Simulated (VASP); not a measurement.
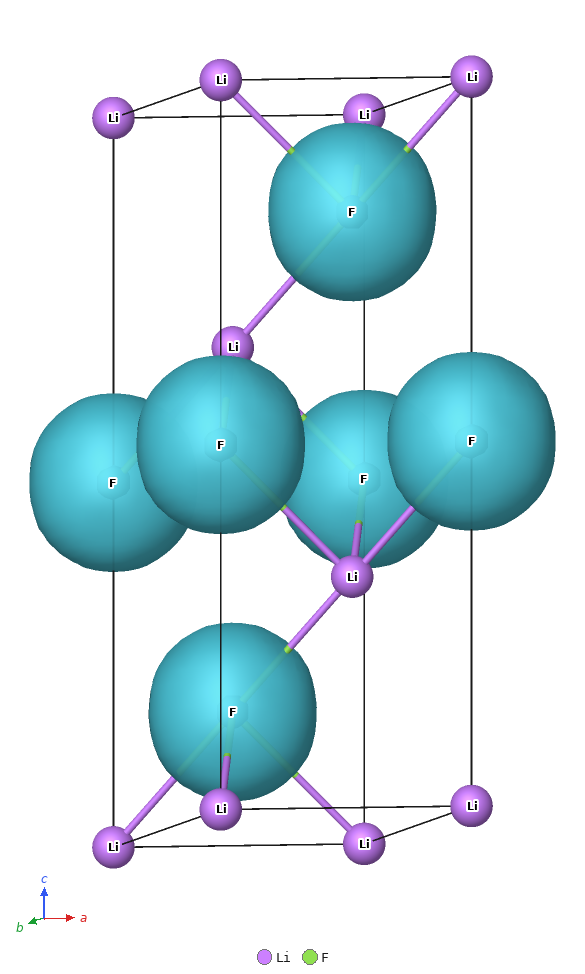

*LiF. Isosurface of the ELF at 0.6 (cyan), seen at an oblique angle. Core shells and regions of very low density are left out. Sticks mark near contacts.*

Space group R-3m; computed pressure about 2 GPa in this cell.

Method: Kohn-Sham DFT of a periodic cell, PBE, VASP PAW PBE potentials, recommended (VASP 6.6.1).

In a PAW calculation such maps are meaningful between the atoms, not at the nuclei.

Describe the localisation domains.

The ELF exceeds this value in three regions wrapped around F (the valence shell of each), counted in one cell of 6 atoms. Any copies at cell faces, edges or corners count once.

Values along some short contacts:
Li–F (2.03 Å): the ELF peaks at about 0.85 in the valence shell of F, 0.6 Å from its nucleus, and falls to about 0 next to Li: a closed-shell, largely ionic contact.

Does the calculation give a band gap?

It is gapped, with a Kohn–Sham gap of 8.4 eV on the k-point mesh (the band edges may lie off the mesh, which would make the gap smaller).

Run time: the PBE single point behind this (2 atoms in its input) took 25 s of wall time on one MPI rank of AMD EPYC 9R45 (Zen 5). Command: `mpirun -np 1 vasp_std > vasp.out`. The host was shared with other jobs.
